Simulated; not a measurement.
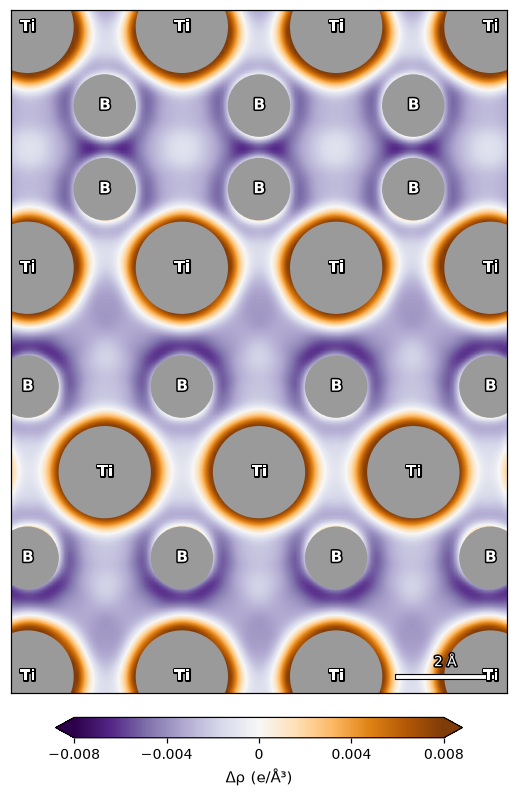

Ti3B4: difference of two self-consistent densities at the same geometry, ρ(LDA) − ρ(PBE), on the (100) plane of the conventional cell. Grey discs cover the cores, where the PAW densities can't be compared. Cores are masked to 1.0 Å (Ti) and 0.7 Å (B).

Space group Immm. The cell comes from a database of computed structures, not from a measurement.

Both runs: unnamed code, scalar-relativistic, plane waves and PAW, same cutoff, k-points and PAW files (made with PBE).

How does the change of level move the electrons?

Answer. Against PBE, and outside the masked cores, the largest gain lies at the edge of the masked core of Ti, and the largest loss, 0.006 e/Å³, lies 1.0 Å from a boron nucleus. Bader charges are Ti +1.22 to +1.46 and B −1.16 to −0.79 e with PBE and Ti +1.13 to +1.36 and B −1.07 to −0.74 e with LDA. Among metals such charges hang on how the charge between the atoms is shared out. At this volume the pressure is 1 GPa with PBE and −10 GPa with LDA.

Run times: of two timed runs behind this (inputs of 7 atoms), the shorter took 98 s of wall time and the longer 1.8 min, on 2 threads of Arm Neoverse N1. The hosts were shared with other jobs. The program was a development build.
